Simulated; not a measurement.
Here is a crystal structure:

```cif
data_structure
_symmetry_space_group_name_H-M 'P 1'
_symmetry_Int_Tables_number 1
_cell_length_a 6.8109
_cell_length_b 6.8109
_cell_length_c 6.8109
_cell_angle_alpha 60.000
_cell_angle_beta 60.000
_cell_angle_gamma 60.000
_cell_volume 223.40
loop_
_atom_site_label
_atom_site_type_symbol
_atom_site_fract_x
_atom_site_fract_y
_atom_site_fract_z
_atom_site_occupancy
Ag1 Ag 0.00000 0.00000 0.00000 1
Ag2 Ag 0.00444 0.00355 0.49456 1
Ag3 Ag 0.00759 0.51714 0.99369 1
Ag4 Ag 0.01235 0.49272 0.49473 1
Ag5 Ag 0.50815 0.98898 0.98431 1
Ag6 Ag 0.50473 0.00213 0.49467 1
Ag7 Ag 0.50890 0.48842 0.99876 1
Ag8 Ag 0.49705 0.50352 0.50430 1
O1 O 0.64147 0.12255 0.60511 1
O2 O 0.64318 0.11219 0.10815 1
O3 O 0.63746 0.63907 0.60709 1
O4 O 0.63329 0.61032 0.13964 1
O5 O 0.10441 0.13394 0.63199 1
O6 O 0.13452 0.11978 0.11231 1
O7 O 0.12697 0.62772 0.62199 1
O8 O 0.14471 0.62831 0.12122 1
```

Q: What does this file describe?

A: The structure is one of AgO. The atoms as placed leave only P1. It is a distorted form of a face-centred cubic structure, space group F-43m (No. 216) within 0.45 Å: zinc blende (sphalerite type). The cell comprises 8 formula units: 8 Ag, 8 O. The polyhedra are AgO4 tetrahedra; they share corners. Each Ag atom is coordinated by four O in a distorted tetrahedral arrangement at 1.99 to 2.23 Å. O is surrounded by four Ag in a distorted tetrahedral arrangement at 1.99 to 2.23 Å. The bonds build a three-dimensional framework.

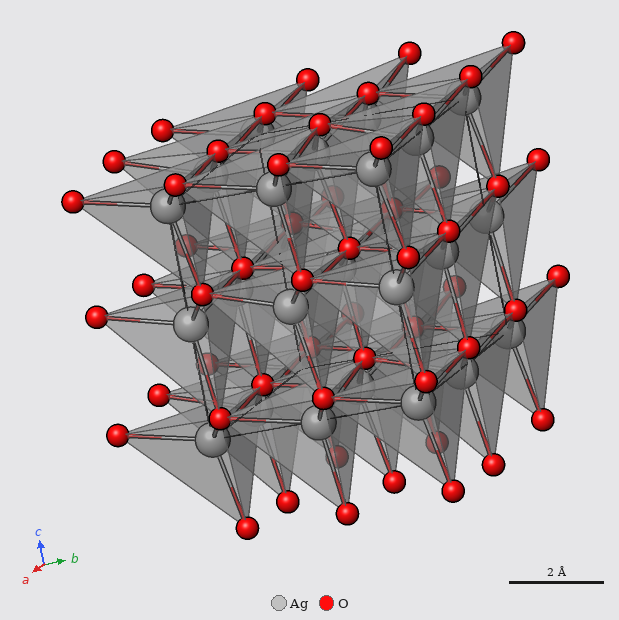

View slightly off an axis, drawn as a polyhedral model. The box is the unit cell; atoms on or close to its faces, edges and corners are drawn wherever they repeat. A few atoms beyond the faces are included. Colours: silver light grey, oxygen red.

Provenance: a structure as deposited in the Crystallography Open Database. The cell is a frame of a molecular-dynamics run on it. A calculation with the program used it as input.

At this level of theory the cell isn't at rest (forces up to 1.0 eV/Å), so its distances can differ from those at equilibrium, the more so the softer the solid.
